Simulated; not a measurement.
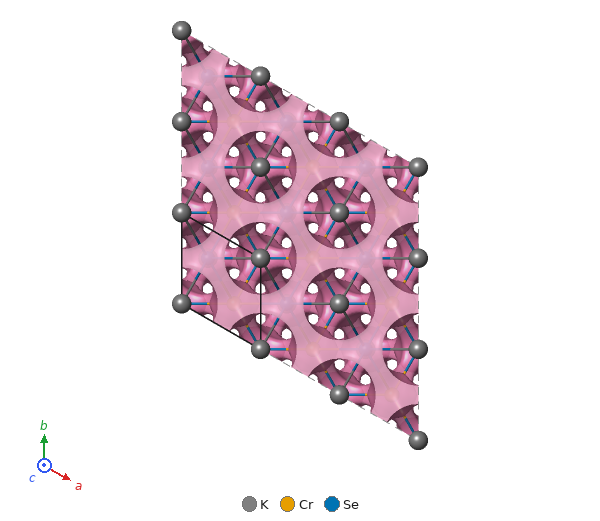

Crystal voids of KCrSe$_{2}$ (R-3m): the pink surface encloses the regions where the procrystal electron density, the sum of the densities of spherically averaged neutral Hartree-Fock atoms, is below 0.007 e/bohr³ (3×3×1 cells, view along the c axis). No self-consistent density enters. Pale faces close the region where the drawn box cuts it. The usual level for crystal voids is 0.002 e/bohr³; this crystal has almost no region below it, so a higher level is used, which marks the interstitial space of lowest density.

The cell is taken from a calculation's input that goes back to an entry of the Crystallography Open Database (an earlier step may have relaxed or displaced it).

```cif
data_structure
_symmetry_space_group_name_H-M 'P 1'
_symmetry_Int_Tables_number 1
_cell_length_a 3.8592
_cell_length_b 3.8592
_cell_length_c 22.2089
_cell_angle_alpha 90.000
_cell_angle_beta 90.000
_cell_angle_gamma 120.000
_cell_volume 286.45
loop_
_atom_site_label
_atom_site_type_symbol
_atom_site_fract_x
_atom_site_fract_y
_atom_site_fract_z
_atom_site_occupancy
K1 K 0.00000 0.00000 0.00000 1
Cr1 Cr 0.66667 0.33333 0.83333 1
Se1 Se 0.00000 0.00000 0.77399 1
Se2 Se 0.33333 0.66667 0.89268 1
K2 K 0.66667 0.33333 0.33333 1
Cr2 Cr 0.33333 0.66667 0.16667 1
Se3 Se 0.66667 0.33333 0.10732 1
Se4 Se 0.00000 0.00000 0.22601 1
K3 K 0.33333 0.66667 0.66667 1
Cr3 Cr 0.00000 0.00000 0.50000 1
Se5 Se 0.33333 0.66667 0.44065 1
Se6 Se 0.66667 0.33333 0.55935 1
```

### What share of the cell is void by this measure?

The voids take about 13 % of the cell (36 Å³ of 286.5 Å³) and are bounded by about 96 Å² of surface per cell.

### What shape does the empty space take in three dimensions?

Where they connect, they form a two-dimensional network in layers parallel to (001).

### How low does the density fall, and where?

To about 0.0037 e/bohr³ near 0.00, 0.00, 0.36 (fractional), 2.3 Å from the nearest nucleus.

### At what density do the voids first join through the crystal?

At about 0.0044 e/bohr³, as a two-dimensional network in layers parallel to (001).

Cost: the calculation behind this (4 atoms in its input, 2 SCF iterations) took 90 s on one thread (processor not recorded). Launch command: `dft run input.yaml --threads 1 --pin off --max-ram 2560MiB --backend cpu --events-out ev --progress --plain --runs-dir out`. The program was a development build.
